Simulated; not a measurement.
**Al₂₇N₂₆ (charge +1): single-point calculation (part 2 of 2)**

The same run, continued: Al₂₇N₂₆ (defect cell, 53 atoms in the cell, total charge +1); DFT PBE, scalar-relativistic, plane waves, PAW, spin-polarised; cutoff 420 eV, 2×2×2 k-mesh, Gaussian smearing of 0.05 eV, collinear spins. The structure derives from a Materials Project entry.

### Output, continued
```
  k-point 1 ↑: bands = ["-7.6777", "-7.6454", "-6.8572", "-6.8569", "-6.7598", "-6.7593", "-6.7005", "-6.6269", "-6.2054", "-6.2047", "-6.1789", "-6.1787", "-6.1605", "-6.0713", "-5.8756", "-5.7015", "-5.7006", "-5.6919", "-5.6229", "-5.6228", "-5.5692", "-5.5397", "-5.5132", "-5.5130", "-5.4921", "-5.4919", "1.0856", "1.3353", "1.9810", "1.9814", "2.0184", "2.0846", "2.0847", "2.2170", "2.2173", "2.2676", "2.2897", "2.3058", "2.3059", "2.3431", "2.3587", "2.3592", "2.4523", "2.4526", "2.5669", "2.6717", "3.2079", "3.2082", "3.2471", "3.3703", "3.3707", "3.9057", "3.9059", "3.9194", "3.9778", "4.1299", "4.1302", "4.3573", "4.3594", "4.3595", "4.4149", "4.4908", "4.4913", "4.5958", "5.0086", "5.0398", "5.0401", "5.0461", "5.0467", "5.1124", "5.1543", "5.1901", "5.2195", "5.2197", "5.2695", "5.2696", "5.2975", "5.3913", "5.4165", "5.4167", "5.5946", "5.5951", "5.6697", "5.8630", "5.8632", "5.9142", "5.9496", "5.9589", "5.9591", "6.0022", "6.0025", "6.0027", "6.1952", "6.1954", "6.3328", "6.3439", "6.3442", "6.3672", "6.3900", "6.3903", "6.6464", "6.6465", "6.7723", "6.7724", "6.9899", "10.1466", "10.9191", "10.9226", "11.5322", "11.5339", "11.6338", "11.6340", "11.7148", "12.0074", "12.8111", "12.9050", "13.3359", "13.3370", "13.3989", "13.4649", "13.4650", "13.5038", "13.5204", "13.5211", "13.6603", "13.9597", "14.3254", "14.3261", "14.4759", "14.8733", "14.8738", "15.0622", "15.2643", "15.2660", "15.4399", "15.7366", "15.7369", "15.7906", "15.7910", "15.9085", "16.3623", "16.5203", "16.5209", "16.5537", "16.6239", "16.6263", "16.6266", "16.8913", "16.9233", "16.9832", "16.9836", "17.1560", "17.1676", "17.1681", "17.1850", "17.1855", "17.2794", "17.2800", "17.8848"]
  k-point 2 ↑: bands = ["-7.6776", "-7.6455", "-6.8571", "-6.8569", "-6.7599", "-6.7592", "-6.7006", "-6.6269", "-6.2053", "-6.2047", "-6.1789", "-6.1787", "-6.1604", "-6.0714", "-5.8757", "-5.7015", "-5.7005", "-5.6920", "-5.6228", "-5.6227", "-5.5696", "-5.5394", "-5.5131", "-5.5130", "-5.4920", "-5.4920", "1.0855", "1.3354", "1.9811", "1.9815", "2.0184", "2.0845", "2.0847", "2.2171", "2.2172", "2.2676", "2.2898", "2.3057", "2.3060", "2.3432", "2.3587", "2.3591", "2.4523", "2.4526", "2.5670", "2.6716", "3.2080", "3.2082", "3.2471", "3.3703", "3.3708", "3.9058", "3.9058", "3.9194", "3.9778", "4.1298", "4.1301", "4.3572", "4.3594", "4.3595", "4.4150", "4.4909", "4.4912", "4.5959", "5.0085", "5.0400", "5.0401", "5.0460", "5.0467", "5.1123", "5.1541", "5.1901", "5.2196", "5.2197", "5.2696", "5.2697", "5.2976", "5.3913", "5.4165", "5.4166", "5.5945", "5.5951", "5.6697", "5.8630", "5.8633", "5.9142", "5.9497", "5.9588", "5.9590", "6.0022", "6.0024", "6.0027", "6.1953", "6.1954", "6.3329", "6.3438", "6.3442", "6.3672", "6.3898", "6.3903", "6.6463", "6.6466", "6.7723", "6.7724", "6.9900", "10.1465", "10.9191", "10.9228", "11.5321", "11.5338", "11.6339", "11.6343", "11.7148", "12.0073", "12.8110", "12.9049", "13.3361", "13.3374", "13.3991", "13.4646", "13.4647", "13.5037", "13.5206", "13.5211", "13.6603", "13.9594", "14.3254", "14.3262", "14.4760", "14.8733", "14.8738", "15.0619", "15.2644", "15.2660", "15.4400", "15.7366", "15.7368", "15.7906", "15.7910", "15.9083", "16.3627", "16.5204", "16.5209", "16.5534", "16.6239", "16.6263", "16.6267", "16.8911", "16.9233", "16.9831", "16.9836", "17.1560", "17.1681", "17.1684", "17.1849", "17.1857", "17.2792", "17.2797", "17.8848"]
  k-point 7 ↓: bands = ["-7.6775", "-7.6457", "-6.8572", "-6.8568", "-6.7598", "-6.7595", "-6.7006", "-6.6267", "-6.2053", "-6.2046", "-6.1789", "-6.1788", "-6.1604", "-6.0714", "-5.8757", "-5.7014", "-5.7005", "-5.6922", "-5.6228", "-5.6227", "-5.5697", "-5.5394", "-5.5130", "-5.5128", "-5.4922", "-5.4920", "1.0856", "1.3353", "1.9811", "1.9815", "2.0183", "2.0846", "2.0846", "2.2170", "2.2172", "2.2675", "2.2898", "2.3058", "2.3059", "2.3433", "2.3588", "2.3590", "2.4523", "2.4528", "2.5671", "2.6718", "3.2079", "3.2083", "3.2470", "3.3703", "3.3707", "3.9056", "3.9057", "3.9194", "3.9779", "4.1298", "4.1301", "4.3572", "4.3594", "4.3594", "4.4150", "4.4908", "4.4912", "4.5959", "5.0085", "5.0399", "5.0402", "5.0461", "5.0467", "5.1123", "5.1541", "5.1901", "5.2197", "5.2199", "5.2696", "5.2696", "5.2975", "5.3912", "5.4164", "5.4166", "5.5945", "5.5952", "5.6697", "5.8631", "5.8633", "5.9142", "5.9496", "5.9589", "5.9590", "6.0021", "6.0024", "6.0027", "6.1951", "6.1954", "6.3329", "6.3439", "6.3442", "6.3671", "6.3898", "6.3903", "6.6464", "6.6465", "6.7723", "6.7724", "6.9901", "10.1468", "10.9191", "10.9224", "11.5321", "11.5340", "11.6338", "11.6342", "11.7148", "12.0073", "12.8111", "12.9049", "13.3360", "13.3374", "13.3990", "13.4646", "13.4647", "13.5038", "13.5205", "13.5211", "13.6604", "13.9596", "14.3254", "14.3262", "14.4760", "14.8732", "14.8739", "15.0620", "15.2644", "15.2659", "15.4400", "15.7366", "15.7368", "15.7905", "15.7911", "15.9084", "16.3627", "16.5204", "16.5209", "16.5535", "16.6238", "16.6262", "16.6266", "16.8913", "16.9235", "16.9830", "16.9834", "17.1560", "17.1680", "17.1682", "17.1849", "17.1857", "17.2792", "17.2798", "17.8847"]
--- Löwdin populations: 53 sites ---
  site symbol       q [e]    m [muB]
     0     Al      1.9144     0.0000
     1     Al      1.9132     0.0000
     2     Al      1.9132     0.0000
     3     Al      1.9133     0.0000
     4     Al      2.0948    -0.0000
     5     Al      1.9132     0.0000
     6     Al      1.9132     0.0000
     7     Al      1.9132     0.0000
     8     Al      1.9124     0.0000
     9     Al      1.9132     0.0000
    10     Al      2.0945    -0.0000
    11     Al      1.9132     0.0000
    12     Al      2.0948    -0.0000
    13     Al      2.0947    -0.0000
    14     Al      1.9102     0.0000
    15     Al      1.9132     0.0000
    16     Al      1.9103     0.0000
    17     Al      1.9102     0.0000
    18     Al      1.9132     0.0000
    19     Al      1.9132     0.0000
    20     Al      1.9125     0.0000
    21     Al      1.9132     0.0000
    22     Al      1.9103     0.0000
    23     Al      1.9102     0.0000
    24     Al      1.9124     0.0000
    25     Al      1.9102     0.0000
    26     Al      1.9124     0.0000
    27      N      5.9961    -0.0000
    28      N      5.9961    -0.0000
    29      N      5.9960    -0.0000
    30      N      6.0059    -0.0000
    31      N      5.9960    -0.0000
    32      N      5.9960    -0.0000
    33      N      5.9961    -0.0000
    34      N      6.0061    -0.0000
    35      N      5.9960    -0.0000
    36      N      6.0060    -0.0000
    37      N      5.9960    -0.0000
    38      N      6.0059    -0.0000
    39      N      6.0059    -0.0000
    40      N      6.0087    -0.0000
    41      N      5.9961    -0.0000
    42      N      6.0086    -0.0000
    43      N      6.0086    -0.0000
    44      N      5.9960    -0.0000
    45      N      5.9960    -0.0000
    46      N      6.0061    -0.0000
    47      N      5.9962    -0.0000
    48      N      6.0087    -0.0000
    49      N      6.0086    -0.0000
    50      N      6.0061    -0.0000
    51      N      6.0086    -0.0000
    52      N      6.0061    -0.0000
  spilling = 0.007546 (of n_electrons = 210.000000)
--- Bader charges: 53 sites ---
  site symbol  charge [e]  shift [e] shared [e]    m [muB]
     0     Al      2.4317     0.0012     2.4317     0.0000
     1     Al      2.4328     0.0012     2.4328     0.0000
     2     Al      2.4328     0.0012     2.4328     0.0000
     3     Al      2.4328     0.0012     2.4328     0.0000
     4     Al      2.0049     0.0013     1.9772     0.0000
     5     Al      2.4328     0.0012     2.4328     0.0000
     6     Al      2.4328     0.0012     2.4328     0.0000
     7     Al      2.4328     0.0012     2.4328     0.0000
     8     Al      2.4323     0.0012     2.4323     0.0000
     9     Al      2.4328     0.0012     2.4328     0.0000
    10     Al      2.0065     0.0013     1.9777     0.0000
    11     Al      2.4328     0.0012     2.4328     0.0000
    12     Al      2.0049     0.0013     1.9772     0.0000
    13     Al      2.0057     0.0013     1.9775     0.0000
    14     Al      2.4307     0.0012     2.4307     0.0000
    15     Al      2.4328     0.0012     2.4328     0.0000
    16     Al      2.4306     0.0012     2.4306     0.0000
    17     Al      2.4306     0.0012     2.4306     0.0000
    18     Al      2.4328     0.0012     2.4328     0.0000
    19     Al      2.4328     0.0012     2.4328     0.0000
    20     Al      2.4323     0.0012     2.4323     0.0000
    21     Al      2.4328     0.0012     2.4328     0.0000
    22     Al      2.4306     0.0012     2.4306     0.0000
    23     Al      2.4307     0.0012     2.4307     0.0000
    24     Al      2.4323     0.0012     2.4323     0.0000
    25     Al      2.4307     0.0012     2.4307     0.0000
    26     Al      2.4323     0.0012     2.4323     0.0000
    27      N     -2.4145     0.0013    -2.4147     0.0000
    28      N     -2.4146     0.0013    -2.4148     0.0000
    29      N     -2.4145     0.0013    -2.4147     0.0000
    30      N     -2.4193     0.0013    -2.4193     0.0000
    31      N     -2.4145     0.0013    -2.4147     0.0000
    32      N     -2.4145     0.0013    -2.4147     0.0000
    33      N     -2.4146     0.0013    -2.4147     0.0000
    34      N     -2.4181     0.0012    -2.4181     0.0000
    35      N     -2.4145     0.0013    -2.4147     0.0000
    36      N     -2.4193     0.0013    -2.4193     0.0000
    37      N     -2.4145     0.0013    -2.4147     0.0000
    38      N     -2.4193     0.0013    -2.4193     0.0000
    39      N     -2.4193     0.0013    -2.4193     0.0000
    40      N     -2.4204     0.0013    -2.4204     0.0000
    41      N     -2.4145     0.0013    -2.4147     0.0000
    42      N     -2.4204     0.0013    -2.4204     0.0000
    43      N     -2.4204     0.0013    -2.4204     0.0000
    44      N     -2.4145     0.0013    -2.4147     0.0000
    45      N     -2.4145     0.0013    -2.4147     0.0000
    46      N     -2.4180     0.0012    -2.4180     0.0000
    47      N     -2.4146     0.0013    -2.4148     0.0000
    48      N     -2.4204     0.0013    -2.4204     0.0000
    49      N     -2.4204     0.0013    -2.4204     0.0000
    50      N     -2.4181     0.0012    -2.4181     0.0000
    51      N     -2.4204     0.0013    -2.4204     0.0000
    52      N     -2.4180     0.0012    -2.4180     0.0000
  maxima off the nuclei: 1, with 0.1144 electrons
  on the straight line to a nucleus their density falls by 3.1e-3 of itself; PAW files or a low cutoff
  can make one that falls by little (a run on other files and one at a higher cutoff tell): if they did, read the shared
  charge, to which what the maxima have on the atom's side is counted
  estimated error of the sums over rays = 3.8e-4 e
```

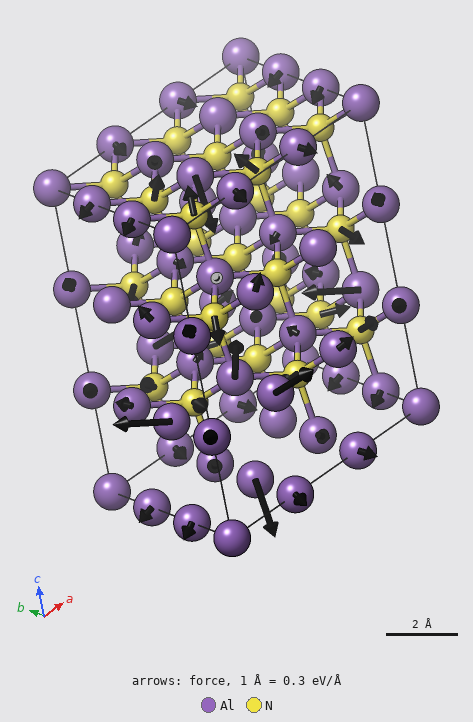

Fig. 1: Forces on the atoms as black arrows (ball-and-stick view of the cell of the calculation, seen slightly off an axis); the smallest are left out. The largest act on Al5, Al11, Al13, Al14 (0.54 eV/Å); N29, N32, N48 (0.28 eV/Å); N28, N30, N33, N34, N36, N38 and 3 more (0.27 eV/Å); Al3, Al4, Al6, Al7, Al8, Al10 and 5 more (0.18 eV/Å), among others. Atoms are counted from 1 in the order of the input and aren't labelled in the picture. The geometry is not a stationary point of this energy.

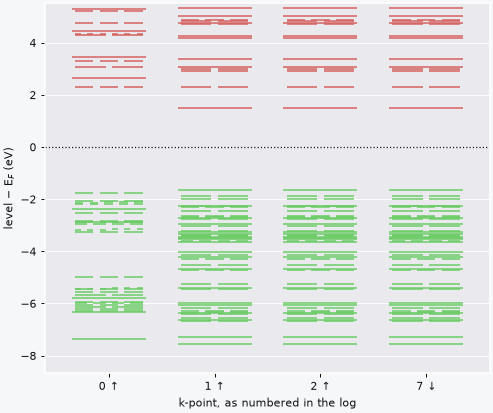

Fig. 2: Kohn–Sham levels near the Fermi level (dotted) at the few k-points that the log prints; levels within 0.02 eV of each other stand side by side. Among these points the highest filled and lowest empty levels are 3.16 eV apart; the gap on the full mesh, 3.02 eV, has an edge at a point that isn't printed.

The run was set up as follows.

### Input
```yaml
crystal:
  lattice:
    - [0.0, 6.551981, 6.551981]
    - [6.551981, 0.0, 6.551981]
    - [6.551981, 6.551981, 0.0]
  atoms:
    - { symbol: Al, position: [0.0003926466, 0.0004165948, -0.0001332948] }
    - { symbol: Al, position: [1.43351e-05, 3.49769e-05, 0.3339324295] }
    - { symbol: Al, position: [2.66696e-05, 3.5698e-05, 0.6665602844] }
    - { symbol: Al, position: [2.58957e-05, 0.3344554454, -0.0004943162] }
    - { symbol: Al, position: [-0.0017275854, 0.3345556458, 0.3338591379], spin: 0.2 }
    - { symbol: Al, position: [9.0521e-06, 0.3344581808, 0.6665717169] }
    - { symbol: Al, position: [3.99519e-05, 0.6671008405, -0.0005063439] }
    - { symbol: Al, position: [2.26979e-05, 0.6671159915, 0.333926628] }
    - { symbol: Al, position: [-0.0001641637, 0.667249986, 0.6667337126] }
    - { symbol: Al, position: [0.3344457508, 3.40839e-05, -0.0005100025] }
    - { symbol: Al, position: [0.3344948141, -0.0017576015, 0.3339142163], spin: 0.2 }
    - { symbol: Al, position: [0.3344456609, 2.2436e-05, 0.666584327] }
    - { symbol: Al, position: [0.3344064385, 0.3344171528, -0.002257461], spin: 0.2 }
    - { symbol: Al, position: [0.3344007917, 0.3344332728, 0.3339905408], spin: 0.2 }
    - { symbol: Al, position: [0.3341422398, 0.3341408306, 0.6661234552] }
    - { symbol: Al, position: [0.3344529469, 0.6670988866, -0.0005104187] }
    - { symbol: Al, position: [0.3341362792, 0.6666652793, 0.3336210721] }
    - { symbol: Al, position: [0.3341495224, 0.6666616225, 0.6661196217] }
    - { symbol: Al, position: [0.6670929804, 5.51458e-05, -0.0005193406] }
    - { symbol: Al, position: [0.6671012586, 4.0723e-05, 0.3339279096] }
    - { symbol: Al, position: [0.6672456995, -0.0001588016, 0.6667324508] }
    - { symbol: Al, position: [0.6670703805, 0.3344615768, -0.000501514] }
    - { symbol: Al, position: [0.6666496049, 0.3341430893, 0.3336265608] }
    - { symbol: Al, position: [0.6666513663, 0.3341540317, 0.6661161523] }
    - { symbol: Al, position: [0.6672507873, 0.667261505, -0.0006874564] }
    - { symbol: Al, position: [0.6666533298, 0.6666763651, 0.3336164253] }
    - { symbol: Al, position: [0.6672526844, 0.6672590465, 0.66672528] }
    - { symbol: "N", position: [0.2501239514, 0.2501253974, 0.5828668297] }
    - { symbol: "N", position: [0.2501277127, 0.250126308, 0.9173985987] }
    - { symbol: "N", position: [0.2501419915, 0.5833500913, 0.2496115727] }
    - { symbol: "N", position: [0.2502464527, 0.5837830572, 0.5832544186] }
    - { symbol: "N", position: [0.2501565493, 0.5833572018, 0.9174129932] }
    - { symbol: "N", position: [0.2501353005, 0.9179786341, 0.2496221085] }
    - { symbol: "N", position: [0.2501335194, 0.9179770514, 0.5828135745] }
    - { symbol: "N", position: [0.2504344715, 0.9170488818, 0.9165308156] }
    - { symbol: "N", position: [0.5833284577, 0.2501529926, 0.2496198466] }
    - { symbol: "N", position: [0.5837705759, 0.2502525684, 0.5832599255] }
    - { symbol: "N", position: [0.5833307563, 0.2501596934, 0.9174279787] }
    - { symbol: "N", position: [0.5837784202, 0.5837923039, 0.2497280177] }
    - { symbol: "N", position: [0.5837848196, 0.5837949236, 0.5832467662] }
    - { symbol: "N", position: [0.5837711862, 0.5837802155, 0.9165013415] }
    - { symbol: "N", position: [0.583374135, 0.9179769997, 0.2496031797] }
    - { symbol: "N", position: [0.5837671012, 0.9170327488, 0.5832470462] }
    - { symbol: "N", position: [0.5837679163, 0.917032585, 0.916505158] }
    - { symbol: "N", position: [0.9179501449, 0.2501472563, 0.2496402489] }
    - { symbol: "N", position: [0.9179634323, 0.2501539482, 0.5827964396] }
    - { symbol: "N", position: [0.9170264638, 0.2504622076, 0.9165287151] }
    - { symbol: "N", position: [0.9179235086, 0.5834326012, 0.2496028954] }
    - { symbol: "N", position: [0.9170249762, 0.5837774776, 0.5832468352] }
    - { symbol: "N", position: [0.9170206559, 0.5837789389, 0.9165068054] }
    - { symbol: "N", position: [0.9170546255, 0.9170697122, 0.2499101274] }
    - { symbol: "N", position: [0.9170247129, 0.9170258681, 0.5832525062] }
    - { symbol: "N", position: [0.9170500511, 0.9170681584, 0.9165100404] }
magnetization:
  spin_polarized: true
total_charge: 1
basis:
  ecutwfc: 420
  fft_grid_basis: typed
kpoints:
  mp_grid: { grid: [2, 2, 2] }
hamiltonian:
  xc: pbe
  pseudopotentials: { kind: paw }
scf:
  occupations: { method: gaussian, width: 0.05 }
output:
  forces: true
  stress: false
  eigenvalues: true
  bader: true
  write_density: true
  volumetric_format: npy
  populations: true
```

Run as:
```bash
dft run input.yaml --threads 4 --pin off --max-ram 10240MiB --backend cpu --events-out ev --progress --plain --runs-dir out
```

### Results in brief

| quantity | value |
| --- | --- |
| outcome | converged |
| electrons treated | 210 |
| free energy | −24574.2077 eV |
| Fermi energy | 8.639 eV |
| gap on the k-point mesh | 3.02 eV |
| net moment of the cell | 0.00 μB |
| integrated absolute moment | 0.00 μB |
| largest force (length of the vector) | 0.545 eV/Å |
| hardware | 4 threads of Arm Neoverse V1, 24 GiB of memory available, shared host |
| wall time | 4.3 min (CPU time 17 min) |
| peak memory | 2.6 GiB |

### Notes

Warnings of the run: starting moments were lost or changed. The cell is charged and computed with a neutralising background, so its energy and pressure depend on the cell and aren't those of a real crystal.
